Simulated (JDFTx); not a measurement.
**Run report: NaMgF₃, geometry relaxation (part 2 of 2)**

Continued. System: NaMgF₃ (Pm-3m, 5 atoms in the cell). Method: Kohn-Sham DFT of a periodic cell, LDA, PseudoDojo-SR-LDA-0.4.1-standard, no spin polarisation (JDFTx 1.7.0 (patched build)); cutoff 1197.3 eV, 7×7×7 k-mesh, fermi-dirac of 0.05 eV. The structure derives from a Materials Project entry.

Geometry of the input (Å; fractional positions):
```
3.9508  0.0000  0.0000
0.0000  3.9508  0.0000
0.0000  0.0000  3.9508
Mg 0.5000  0.5000  0.5000
Na 0.0000  0.0000  0.0000
F  0.0000  0.5000  0.5000
F  0.5000  0.0000  0.5000
F  0.5000  0.5000  0.0000
```

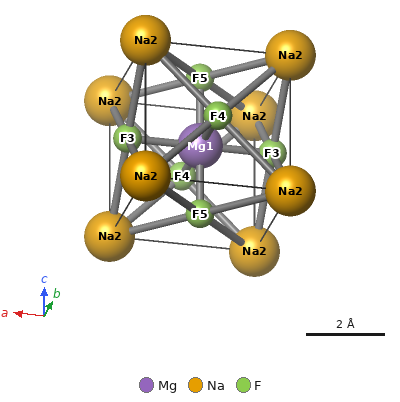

Fig. 1: The geometry at step 3 of the log (ball-and-stick view of the cell of the calculation, seen at an oblique angle; atoms are numbered from 1 in the order of the input).

## The program's output, continued
```
# Forces in Cartesian coordinates:
force Mg   0.000000000000000   0.000000000000000   0.000000000000000 1
force Na  -0.000000000000000  -0.000000000000000  -0.000000000000000 1
force F  -0.000000000000000  -0.000000000000000  -0.000000000000000 1
force F   0.000000000000000  -0.000000000000000  -0.000000000000000 1
force F  -0.000000000000000   0.000000000000000  -0.000000000000000 1

# Energy components:
   Eewald =     -104.4253972283123346
       EH =       57.8017880055550606
     Eloc =     -170.7347205198703080
      Enl =      -41.3353411368053685
      Exc =      -30.7893536797618559
 Exc_core =        1.6502421424875995
       KE =      110.5197086653197829
-------------------------------------
     Etot =     -177.3130737513873783
       TS =        0.0000000000000016
-------------------------------------
        F =     -177.3130737513873783

LatticeMinimize: Iter:   2  F: -177.313073751387378  |grad|_K:  2.413e-03  alpha:  1.000e+00  linmin:  1.000e+00

#--- Lowdin population analysis ---
# oxidation-state Mg +1.649
# oxidation-state Na +0.756
# oxidation-state F -0.746 -0.746 -0.746

-------- Electronic minimization -----------
Will mix electronic density at each iteration.
	FillingsUpdate:  mu: +0.126225480  nElectrons: 40.000000
	FillingsUpdate:  mu: +0.124279450  nElectrons: 40.000000
SCF: Cycle:  0   F: -177.313085727595592   dF: -2.471e-05   |Residual|: 7.406e-03   |deigs|: 2.254e-04
	FillingsUpdate:  mu: +0.122858449  nElectrons: 40.000000
SCF: Cycle:  1   F: -177.313121400908642   dF: -3.567e-05   |Residual|: 6.789e-04   |deigs|: 8.938e-04
	FillingsUpdate:  mu: +0.122890749  nElectrons: 40.000000
SCF: Cycle:  2   F: -177.313121961405500   dF: -5.605e-07   |Residual|: 2.165e-04   |deigs|: 8.302e-05
	FillingsUpdate:  mu: +0.122904378  nElectrons: 40.000000
SCF: Cycle:  3   F: -177.313122019431034   dF: -5.803e-08   |Residual|: 1.438e-04   |deigs|: 4.119e-05
	FillingsUpdate:  mu: +0.122935586  nElectrons: 40.000000
SCF: Cycle:  4   F: -177.313122037103199   dF: -1.767e-08   |Residual|: 3.881e-05   |deigs|: 3.081e-05
	FillingsUpdate:  mu: +0.122929914  nElectrons: 40.000000
SCF: Cycle:  5   F: -177.313122040129315   dF: -3.026e-09   |Residual|: 1.892e-05   |deigs|: 1.100e-05
	FillingsUpdate:  mu: +0.122931045  nElectrons: 40.000000
SCF: Cycle:  6   F: -177.313122040634710   dF: -5.054e-10   |Residual|: 7.087e-06   |deigs|: 8.189e-06
	FillingsUpdate:  mu: +0.122933183  nElectrons: 40.000000
SCF: Cycle:  7   F: -177.313122040752887   dF: -1.182e-10   |Residual|: 1.974e-06   |deigs|: 8.938e-06
SCF: Converged (|Delta E|<1.000000e-09 for 2 iters).

Setting wave functions to eigenvectors of Hamiltonian
# Lattice vectors:
R =
[      7.23791            0            0  ]
[            0      7.23791            0  ]
[            0            0      7.23791  ]
unit cell volume = 379.174

# Strain tensor in Cartesian coordinates:
[   -0.0305513            0            0  ]
[            0   -0.0305513            0  ]
[            0            0   -0.0305513  ]

# Stress tensor in Cartesian coordinates [Eh/a0^3]:
[  1.24162e-06            0            0  ]
[            0  1.24162e-06            0  ]
[            0            0  1.24162e-06  ]

# Ionic positions in lattice coordinates:
ion Mg   0.500000000000000   0.500000000000000   0.500000000000000 1
ion Na   0.000000000000000  -0.000000000000000   0.000000000000000 1
ion F  -0.000000000000000   0.500000000000000   0.500000000000000 1
ion F   0.500000000000000   0.000000000000000   0.500000000000000 1
ion F   0.500000000000000   0.500000000000000   0.000000000000000 1

# Forces in Cartesian coordinates:
force Mg  -0.000000000000000  -0.000000000000000   0.000000000000000 1
force Na  -0.000000000000000   0.000000000000000  -0.000000000000000 1
force F  -0.000000000000000   0.000000000000000   0.000000000000000 1
force F  -0.000000000000000  -0.000000000000000  -0.000000000000000 1
force F  -0.000000000000000  -0.000000000000000   0.000000000000000 1

# Energy components:
   Eewald =     -104.0858909609694365
       EH =       58.0049674719084578
     Eloc =     -171.2623653653755298
      Enl =      -41.3275316326278315
      Exc =      -30.7806465485823040
 Exc_core =        1.6502421348480363
       KE =      110.4881028600457284
-------------------------------------
     Etot =     -177.3131220407528872
       TS =        0.0000000000000016
-------------------------------------
        F =     -177.3131220407528872

LatticeMinimize: Iter:   3  F: -177.313122040752887  |grad|_K:  1.092e-04  alpha:  1.000e+00  linmin:  1.000e+00

#--- Lowdin population analysis ---
# oxidation-state Mg +1.649
# oxidation-state Na +0.757
# oxidation-state F -0.745 -0.745 -0.745

-------- Electronic minimization -----------
Will mix electronic density at each iteration.
	FillingsUpdate:  mu: +0.122933183  nElectrons: 40.000000
	FillingsUpdate:  mu: +0.123012479  nElectrons: 40.000000
SCF: Cycle:  0   F: -177.313122079964614   dF: -4.286e-08   |Residual|: 2.968e-04   |deigs|: 9.293e-06
	FillingsUpdate:  mu: +0.123070217  nElectrons: 40.000000
SCF: Cycle:  1   F: -177.313122141137228   dF: -6.117e-08   |Residual|: 3.543e-05   |deigs|: 3.823e-05
	FillingsUpdate:  mu: +0.123072936  nElectrons: 40.000000
SCF: Cycle:  2   F: -177.313122142549048   dF: -1.412e-09   |Residual|: 1.594e-05   |deigs|: 1.049e-05
	FillingsUpdate:  mu: +0.123069718  nElectrons: 40.000000
SCF: Cycle:  3   F: -177.313122142779548   dF: -2.305e-10   |Residual|: 4.437e-06   |deigs|: 6.459e-06
	FillingsUpdate:  mu: +0.123068756  nElectrons: 40.000000
SCF: Cycle:  4   F: -177.313122142804218   dF: -2.467e-11   |Residual|: 1.668e-06   |deigs|: 5.956e-06
SCF: Converged (|Delta E|<1.000000e-09 for 2 iters).

Setting wave functions to eigenvectors of Hamiltonian
# Lattice vectors:
R =
[      7.23693            0            0  ]
[            0      7.23693            0  ]
[            0            0      7.23693  ]
unit cell volume = 379.021

# Strain tensor in Cartesian coordinates:
[    -0.030682            0            0  ]
[            0    -0.030682            0  ]
[            0            0    -0.030682  ]

# Stress tensor in Cartesian coordinates [Eh/a0^3]:
[  6.67837e-08            0            0  ]
[            0  6.67837e-08            0  ]
[            0            0  6.67837e-08  ]

# Ionic positions in lattice coordinates:
ion Mg   0.500000000000000   0.500000000000000   0.500000000000000 1
ion Na   0.000000000000000  -0.000000000000000   0.000000000000000 1
ion F  -0.000000000000000   0.500000000000000   0.500000000000000 1
ion F   0.500000000000000   0.000000000000000   0.500000000000000 1
ion F   0.500000000000000   0.500000000000000   0.000000000000000 1

# Forces in Cartesian coordinates:
force Mg   0.000000000000000  -0.000000000000000  -0.000000000000000 1
force Na  -0.000000000000000  -0.000000000000000  -0.000000000000000 1
force F   0.000000000000000   0.000000000000000  -0.000000000000000 1
force F  -0.000000000000000   0.000000000000000  -0.000000000000000 1
force F  -0.000000000000000  -0.000000000000000   0.000000000000000 1

# Energy components:
   Eewald =     -104.0999256286337840
       EH =       57.9965656527898901
     Eloc =     -171.2405622576873725
      Enl =      -41.3278588532356395
      Exc =      -30.7810085114696079
 Exc_core =        1.6502421352290320
       KE =      110.4894253202032672
-------------------------------------
     Etot =     -177.3131221428042181
       TS =        0.0000000000000016
-------------------------------------
        F =     -177.3131221428042181

LatticeMinimize: Iter:   4  F: -177.313122142804218  |grad|_K:  5.872e-06  alpha:  1.000e+00  linmin: -1.000e+00

#--- Lowdin population analysis ---
# oxidation-state Mg +1.649
# oxidation-state Na +0.757
# oxidation-state F -0.745 -0.745 -0.745

-------- Electronic minimization -----------
Will mix electronic density at each iteration.
	FillingsUpdate:  mu: +0.123068756  nElectrons: 40.000000
	FillingsUpdate:  mu: +0.123073563  nElectrons: 40.000000
SCF: Cycle:  0   F: -177.313122143068341   dF: -1.438e-10   |Residual|: 5.024e-06   |deigs|: 4.730e-06
	FillingsUpdate:  mu: +0.123074737  nElectrons: 40.000000
SCF: Cycle:  1   F: -177.313122143160911   dF: -9.257e-11   |Residual|: 7.353e-06   |deigs|: 3.220e-05
SCF: Converged (|Delta E|<1.000000e-09 for 2 iters).

Setting wave functions to eigenvectors of Hamiltonian
LatticeMinimize: 	Wolfe criterion not satisfied: alpha: 1  (E-E0)/|gdotd0|: -0.65371  gdotd/gdotd0: 1.24015 (taking cubic step)

-------- Electronic minimization -----------
Will mix electronic density at each iteration.
	FillingsUpdate:  mu: +0.123074737  nElectrons: 40.000000
	FillingsUpdate:  mu: +0.123086490  nElectrons: 40.000000
SCF: Cycle:  0   F: -177.313122142151428   dF: -7.850e-10   |Residual|: 7.460e-06   |deigs|: 1.519e-05
	FillingsUpdate:  mu: +0.123088176  nElectrons: 40.000000
SCF: Cycle:  1   F: -177.313122142296379   dF: -1.450e-10   |Residual|: 1.383e-05   |deigs|: 5.054e-06
SCF: Converged (|Delta E|<1.000000e-09 for 2 iters).

Setting wave functions to eigenvectors of Hamiltonian
LatticeMinimize: 	Wolfe criterion not satisfied: alpha: 3  (E-E0)/|gdotd0|: 0.930717  gdotd/gdotd0: 0.000474361 (taking cubic step)

-------- Electronic minimization -----------
Will mix electronic density at each iteration.
	FillingsUpdate:  mu: +0.123088176  nElectrons: 40.000000
	FillingsUpdate:  mu: +0.123086761  nElectrons: 40.000000
SCF: Cycle:  0   F: -177.313122142605835   dF: -6.640e-10   |Residual|: 1.768e-05   |deigs|: 3.290e-06
	FillingsUpdate:  mu: +0.123082578  nElectrons: 40.000000
SCF: Cycle:  1   F: -177.313122142871094   dF: -2.653e-10   |Residual|: 2.209e-05   |deigs|: 4.541e-06
SCF: Converged (|Delta E|<1.000000e-09 for 2 iters).

Setting wave functions to eigenvectors of Hamiltonian
# Lattice vectors:
R =
[      7.23686            0            0  ]
[            0      7.23686            0  ]
[            0            0      7.23686  ]
unit cell volume = 379.011

# Strain tensor in Cartesian coordinates:
[    -0.030691            0            0  ]
[            0    -0.030691            0  ]
[            0            0    -0.030691  ]

# Stress tensor in Cartesian coordinates [Eh/a0^3]:
[ -2.56486e-07            0            0  ]
[            0 -2.56486e-07            0  ]
[            0            0 -2.56486e-07  ]

# Ionic positions in lattice coordinates:
ion Mg   0.500000000000000   0.500000000000000   0.500000000000000 1
ion Na   0.000000000000000  -0.000000000000000   0.000000000000000 1
ion F  -0.000000000000000   0.500000000000000   0.500000000000000 1
ion F   0.500000000000000   0.000000000000000   0.500000000000000 1
ion F   0.500000000000000   0.500000000000000   0.000000000000000 1

# Forces in Cartesian coordinates:
force Mg   0.000000000000000   0.000000000000000   0.000000000000000 1
force Na   0.000000000000000  -0.000000000000000  -0.000000000000000 1
force F  -0.000000000000000   0.000000000000000   0.000000000000000 1
force F   0.000000000000000   0.000000000000000  -0.000000000000000 1
force F  -0.000000000000000   0.000000000000000   0.000000000000000 1

# Energy components:
   Eewald =     -104.1008925802701413
       EH =       57.9958688235362700
     Eloc =     -171.2388447517715235
      Enl =      -41.3278519606165489
      Exc =      -30.7810032720108033
 Exc_core =        1.6502421352550913
       KE =      110.4893594630065934
-------------------------------------
     Etot =     -177.3131221428710944
       TS =        0.0000000000000016
-------------------------------------
        F =     -177.3131221428710944

LatticeMinimize: Iter:   5  F: -177.313122142871094  |grad|_K:  2.255e-05  alpha:  1.293e+00  linmin:  1.000e+00
LatticeMinimize: Converged (|Delta F|<1.000000e-06 for 2 iters).

#--- Lowdin population analysis ---
# oxidation-state Mg +1.649
# oxidation-state Na +0.757
# oxidation-state F -0.745 -0.745 -0.745

Dumping 'run.eigStats' ...
	eMin: -2.480573 at state 0 ( [ +0.000000 +0.000000 +0.000000 ] spin 0 )
	HOMO: +0.067689 at state 19 ( [ +0.428571 +0.428571 +0.428571 ] spin 0 )
	mu  : +0.123083
	LUMO: +0.292882 at state 0 ( [ +0.000000 +0.000000 +0.000000 ] spin 0 )
	eMax: +0.714010 at state 9 ( [ +0.000000 +0.428571 +0.428571 ] spin 0 )
	HOMO-LUMO gap: +0.225193
	Optical gap  : +0.241591 at state 0 ( [ +0.000000 +0.000000 +0.000000 ] spin 0 )
Done!
```

## Trajectory as extended XYZ (Å, eV, eV/Å), 6 frames, from step=0 to step=5
```
5
Lattice="3.9508 0.0000 0.0000 0.0000 3.9508 0.0000 0.0000 0.0000 3.9508" Properties=species:S:1:pos:R:3:forces:R:3 step=0 energy=-4824.81424
Mg    1.9754    1.9754    1.9754    0.0000   0.0000   0.0000
Na    0.0000    0.0000    0.0000    0.0000   0.0000   0.0000
F     0.0000    1.9754    1.9754    0.0000   0.0000   0.0000
F     1.9754    0.0000    1.9754    0.0000   0.0000   0.0000
F     1.9754    1.9754    0.0000    0.0000   0.0000   0.0000
5
Lattice="3.9313 0.0000 0.0000 0.0000 3.9313 0.0000 0.0000 0.0000 3.9313" Properties=species:S:1:pos:R:3:forces:R:3 step=1 energy=-4824.84886
Mg    1.9656    1.9656    1.9656    0.0000   0.0000   0.0000
Na    0.0000    0.0000    0.0000    0.0000   0.0000   0.0000
F     0.0000    1.9656    1.9656    0.0000   0.0000   0.0000
F     1.9656    0.0000    1.9656    0.0000   0.0000   0.0000
F     1.9656    1.9656    0.0000    0.0000   0.0000   0.0000
5
Lattice="3.8177 0.0000 0.0000 0.0000 3.8177 0.0000 0.0000 0.0000 3.8177" Properties=species:S:1:pos:R:3:forces:R:3 step=2 energy=-4824.93454
Mg    1.9088    1.9088    1.9088    0.0000   0.0000   0.0000
Na    0.0000    0.0000    0.0000    0.0000   0.0000   0.0000
F     0.0000    1.9088    1.9088    0.0000   0.0000   0.0000
F     1.9088    0.0000    1.9088    0.0000   0.0000   0.0000
F     1.9088    1.9088    0.0000    0.0000   0.0000   0.0000
5
Lattice="3.8301 0.0000 0.0000 0.0000 3.8301 0.0000 0.0000 0.0000 3.8301" Properties=species:S:1:pos:R:3:forces:R:3 step=3 energy=-4824.93585
Mg    1.9151    1.9151    1.9151    0.0000   0.0000   0.0000
Na    0.0000    0.0000    0.0000    0.0000   0.0000   0.0000
F     0.0000    1.9151    1.9151    0.0000   0.0000   0.0000
F     1.9151    0.0000    1.9151    0.0000   0.0000   0.0000
F     1.9151    1.9151    0.0000    0.0000   0.0000   0.0000
5
Lattice="3.8296 0.0000 0.0000 0.0000 3.8296 0.0000 0.0000 0.0000 3.8296" Properties=species:S:1:pos:R:3:forces:R:3 step=4 energy=-4824.93585
Mg    1.9148    1.9148    1.9148    0.0000   0.0000   0.0000
Na    0.0000    0.0000    0.0000    0.0000   0.0000   0.0000
F     0.0000    1.9148    1.9148    0.0000   0.0000   0.0000
F     1.9148    0.0000    1.9148    0.0000   0.0000   0.0000
F     1.9148    1.9148    0.0000    0.0000   0.0000   0.0000
5
Lattice="3.8296 0.0000 0.0000 0.0000 3.8296 0.0000 0.0000 0.0000 3.8296" Properties=species:S:1:pos:R:3:forces:R:3 step=5 energy=-4824.93585
Mg    1.9148    1.9148    1.9148    0.0000   0.0000   0.0000
Na    0.0000    0.0000    0.0000    0.0000   0.0000   0.0000
F     0.0000    1.9148    1.9148    0.0000   0.0000   0.0000
F     1.9148    0.0000    1.9148    0.0000   0.0000   0.0000
F     1.9148    1.9148    0.0000    0.0000   0.0000   0.0000
```

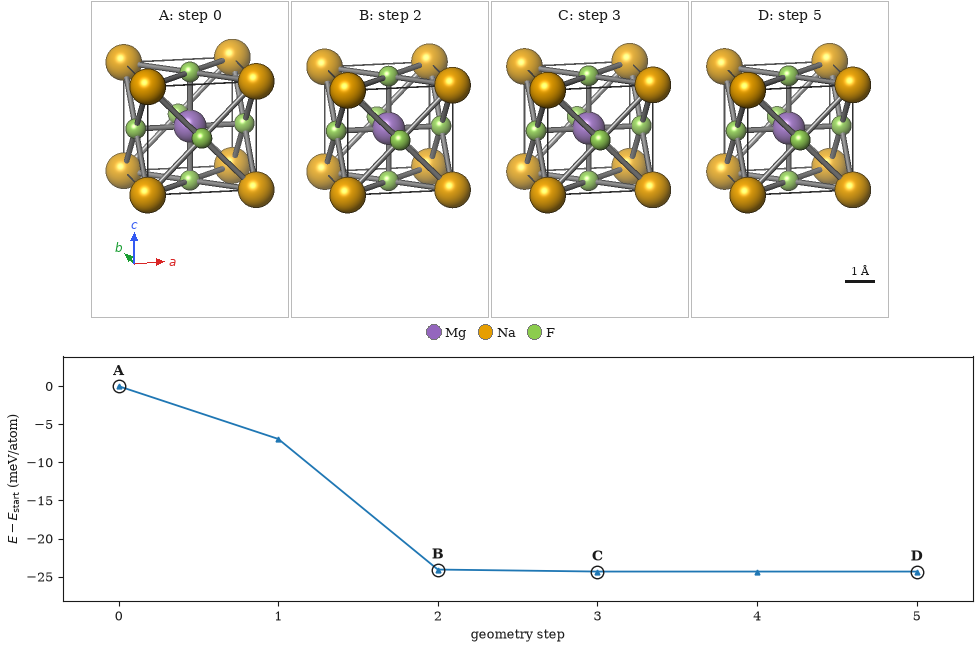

Fig. 2: Frames of the relaxation (ball-and-stick view of the cell of the calculation, seen slightly off an axis) above the curves, on which the letters mark them (steps are counted from 0).

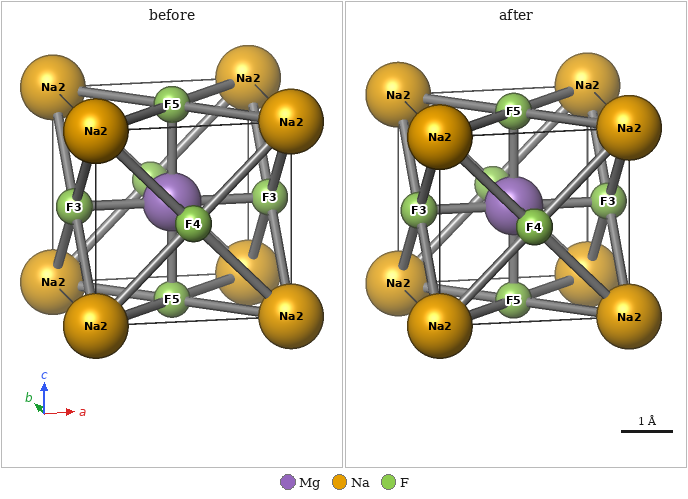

Fig. 3: Before (left) and after (right) the relaxation, at one scale (ball-and-stick view of the cell of the calculation, seen slightly off an axis). After 5 geometry steps the energy has fallen by 24.3 meV per atom. All forces vanish by symmetry, so only the cell relaxes. The atoms keep their places relative to the cell (all moves are under 0.005 Å). The drawn cell changes as follows: a = b = c 3.951 → 3.830 Å (−3.1 %); the volume changes by −8.9 %. Distances before and after: Na2–F3 2.794 → 2.708 Å, Mg1–F3 1.975 → 1.915 Å. The space group stays Pm-3m (No. 221). (Atoms are counted from 1 in the order of the input.)

The command was `jdftx -c 2 -i NaMgF3.in -o NaMgF3.out`.
